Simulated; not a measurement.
**A point defect in SnO: densities and their changes**

Supercell: a = 10.95 Å, b = 10.95 Å, c = 11.60 Å, α = 118.18°, β = 90.00°, γ = 90.00°.

These are results of an electronic-structure code, DFT PBE, scalar-relativistic, plane waves, PAW, not measurements.

Core electrons are frozen (PAW), so the maps are meaningful between the atoms, not at the nuclei.

## 1. The defect

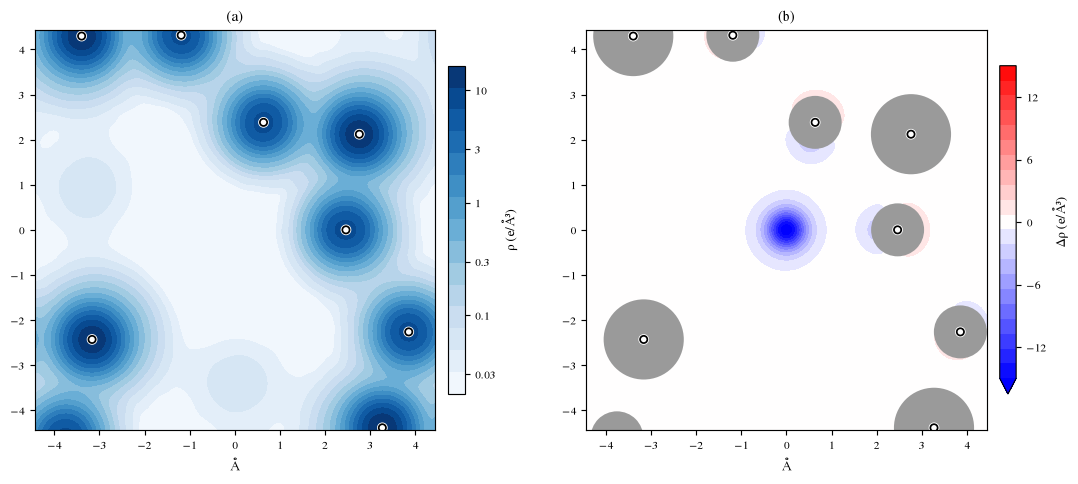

A point defect in SnO, in a 64-site supercell (relaxed): (a) valence pseudo-density and (b) its difference from the perfect crystal, on a plane through the defect site (centre) and two of its neighbours; periodic copies of the defect may show near the edges. Circles mark nuclei; grey discs cover the cores in (b).

Host space group Cmce; k mesh 1×1×1 (Γ alone, too coarse to place levels well against the band edges), Gaussian smearing of 0.05 eV; spin-polarised. The host cell comes from a database of computed structures, not from a measurement. The defect started at one place with small seeded moments; other sites and spin states weren't tried.

Which defect is it: an oxygen vacancy, interstitial Li or a tin vacancy?

Answer. A tin vacancy: the site holds no atom, and the density that its bonds or shells gave is missing. Counted by group (filled d shells left out), the cell holds 4 valence electrons fewer than the perfect one, and no moment.

## 2. States near the Fermi level

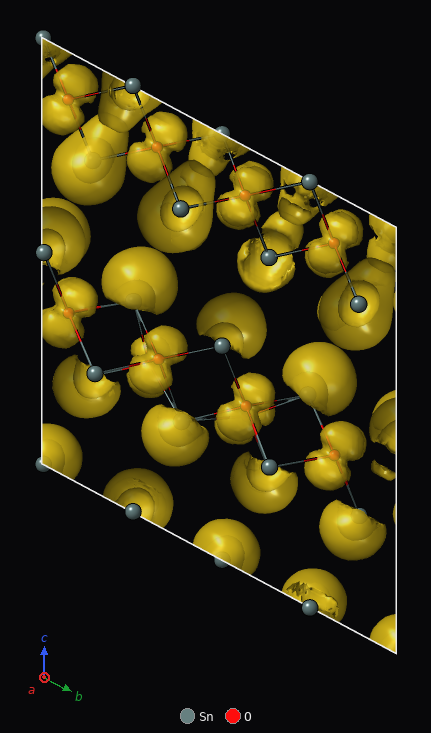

A tin vacancy in SnO (64-site supercell, relaxed). Density of the Kohn–Sham states between +0.24 and +0.30 eV from the Fermi level (set midway between the highest filled and lowest empty level), scaled to one electron: yellow surface at 0.002 1/Å³, in the supercell (defect at the centre) seen along the a axis.

Is this a localised defect state, and where does it sit?

Answer. The summed density of these states is spread over much of the cell: under 10 % lies on the four atoms within 2.6 Å of the site, out of 63.
- Shares are sums over atomic cells sized by the Bader volumes.
- Projected on a minimal set of atomic orbitals, a measure other than the cells, its character is O 2p (50 %) and Sn 5s (45 %).
- The window holds 2 spin-orbitals, empty.
- The perfect supercell's gap on this k mesh is 0.5 eV (semilocal functionals narrow gaps, and a coarse mesh can miss the band edges).

## 3. Another window

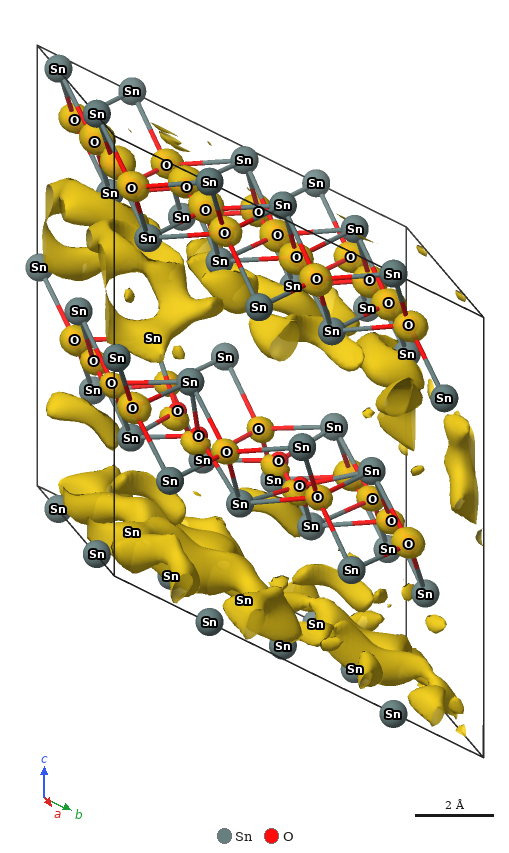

A tin vacancy in SnO (64-site supercell, relaxed). Density of the Kohn–Sham states between +0.91 and +0.99 eV from the Fermi level (set midway between the highest filled and lowest empty level), scaled to one electron: yellow surface at 0.002 1/Å³, in the supercell (defect at the centre) seen slightly off an axis.

Is this a localised defect state, and where does it sit?

Answer. The summed density of these states is spread over much of the cell: under 10 % lies on the four atoms within 2.6 Å of the site, out of 63. Shares are sums over atomic cells sized by the Bader volumes. Projected on a minimal set of atomic orbitals, a measure other than the cells, its character is Sn 5p (85 %) and O 2s (15 %). The window holds 4 spin-orbitals, empty. The perfect supercell's gap on this k mesh is 0.5 eV (semilocal functionals narrow gaps, and a coarse mesh can miss the band edges).

## 4. Changing the charge

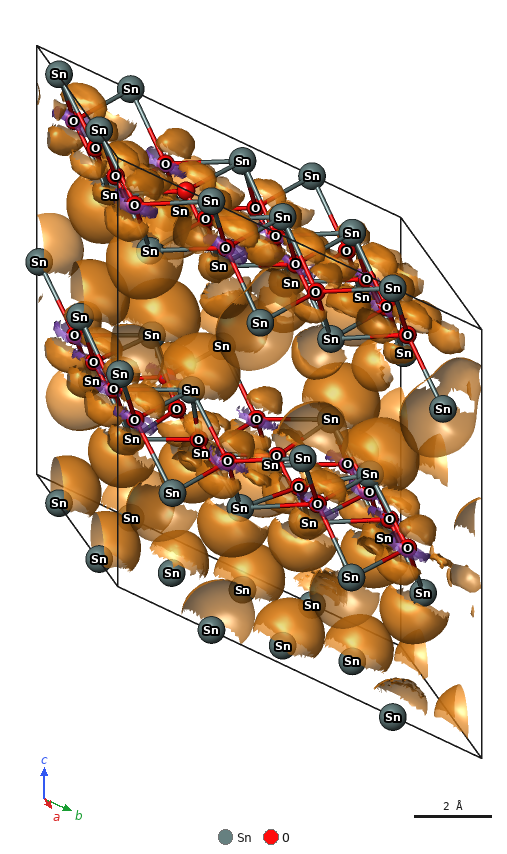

A tin vacancy in SnO (64-site supercell, charge −2 at the neutral defect's positions). Change of density from the neutral defect, for each electron added, positive where density is gained: orange surfaces at +0.002 and purple ones at −0.002 1/Å³, in the supercell (defect at the centre) seen slightly off an axis (the regions close to the nuclei are left out). Cores are masked to 0.9 Å (Sn) and 0.6 Å (O).

Host space group Cmce; k mesh 1×1×1 (Γ alone, too coarse to place levels well against the band edges), Gaussian smearing of 0.05 eV; spin-polarised; the charge is compensated by a uniform background, with no correction for the cell's size. The host cell comes from a database of computed structures, not from a measurement. The defect started at one place with small seeded moments; other sites and spin states weren't tried.

Does the defect hold the charge?

Answer. The map is the change of the whole density, so it holds the host's screening as well as the carrier: under 10 % of it stands above the even share that like atoms far from the site hold, and under 10 % lies on the four atoms within 2.6 Å of the site, out of 63.
Shares are sums over atomic cells sized by the Bader volumes.
Neither charge state keeps a moment in this calculation.

Run times: 60 s (neutral defect), 3.2 s (perfect supercell), 18 s (state densities) and 61 s (charged defect), on 8 threads of Intel(R) Xeon(R) 6975P-C (Granite Rapids) (shared host).
